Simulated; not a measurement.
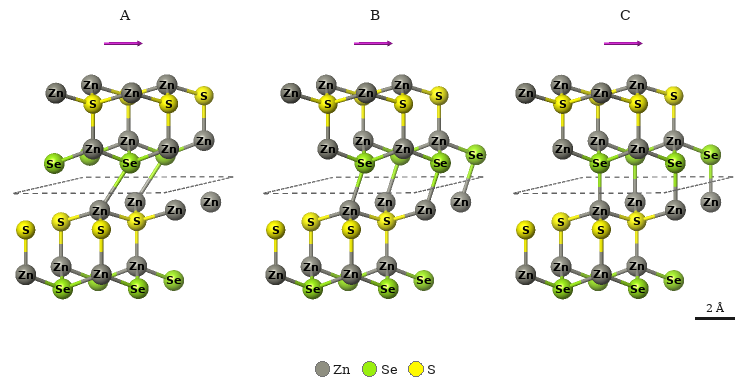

Crystalline Zn$_{2}$SeS (R3m): the crystal above a cut along the (0 0 −1) plane of the conventional cell (between a plane of Zn below and one of Se above, 2.44 Å apart) is slid rigidly by fractions of an in-plane lattice vector 3.88 Å long (a generalised stacking fault). One cut stands in each cell, which starts 19.1 Å high; nothing is relaxed, and the dashed outline marks the cut, the arrow on top the direction of slip. A ball-and-stick model of the layers on both sides of the cut, seen from the side, nearly along the cut plane.

Theory: DFT PBEsol, scalar-relativistic, plane waves, PAW. (plane-wave cutoff 420 eV; k-point mesh 8 × 8 × 2; occupations gaussian; smearing width 0.05 eV; no spin polarisation). Energies (free energies at the smearing named) are counted from the relaxed crystal.

Q: Rank the frames from lowest to highest energy.

A: Lowest first: C (the slip 0.00, 0 mJ/m²), B (the slip 0.20, 207 mJ/m²), A (the slip 0.40, 716 mJ/m²). Over the whole scan: the curve starts and ends at zero, since a full lattice vector restores the crystal. Its highest computed point is 716 mJ/m² at slip 0.40 and 0.60. The points are too sparse to place its extrema closely. Relaxation across the fault would lower the values.

Run times: 5 of the runs behind this (PBEsol single point; inputs of 12 atoms) took 16 to 76 s of wall time each (median 53 s), on 2 threads of AMD EPYC 7B13 (Zen 3). Launch command: `dft run input.yaml --threads 2 --pin off --max-ram 5120MiB --backend cpu --events-out ev --progress --plain --runs-dir out`. The hosts were shared, and the program was a development build.
